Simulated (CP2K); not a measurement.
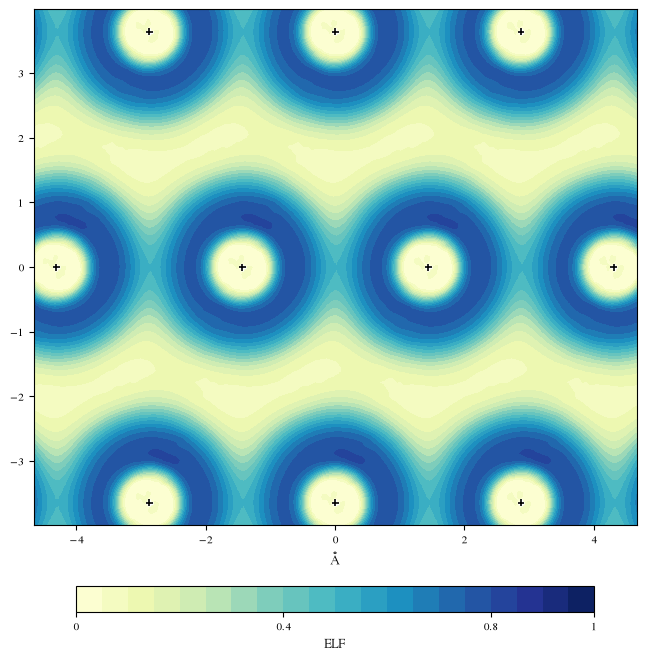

The electron localisation function on a plane through atoms (crosses mark nuclei in the plane).

The calculation used Kohn-Sham DFT of a periodic cell, PBE, GTH-PBE with UZH-TZVP basis (CP2K).

Candidates:
A. Ge, a = 5.76 Å, b = 5.30 Å, c = 2.87 Å, α = 90.00°, β = 119.93°, γ = 90.00°. Space group C2/m; a structure from a database of computed crystals, not necessarily the ambient phase; changed on purpose from its base cell (atoms moved at random by about 0.05 A); computed pressure about 2 GPa in this cell.
B. Ag$_{4}$Pt$_{3}$ (slab), a = 2.78 Å, b = 2.78 Å, c = 29.39 Å, α = 90.00°, β = 90.00°, γ = 120.00°. 
C. Cu$_{2}$O, a = 4.26 Å, b = 4.26 Å, c = 4.26 Å, α = 90.00°, β = 90.00°, γ = 90.00°. Space group Pn-3m; computed pressure about 5 GPa in this cell.

Q: Which candidate gave the map?

A: Candidate A: Ge on the (11̄0) plane of the conventional cell, which holds Ge. Ge–Ge (2.87 Å): the ELF is about 0.50 at the midpoint.

Time and hardware: 3 timed runs behind this took 39 s to 3.7 min of wall time each, on 1 to 2 threads or MPI ranks of Arm Neoverse V1 or Arm Neoverse V2. Launch command of the longest: `OMP_NUM_THREADS=1 mpirun -n 2 cp2k.psmp -i ag4pt3_workfunction.inp -o ag4pt3_workfunction.out`. The hosts were shared, so the times are rough.
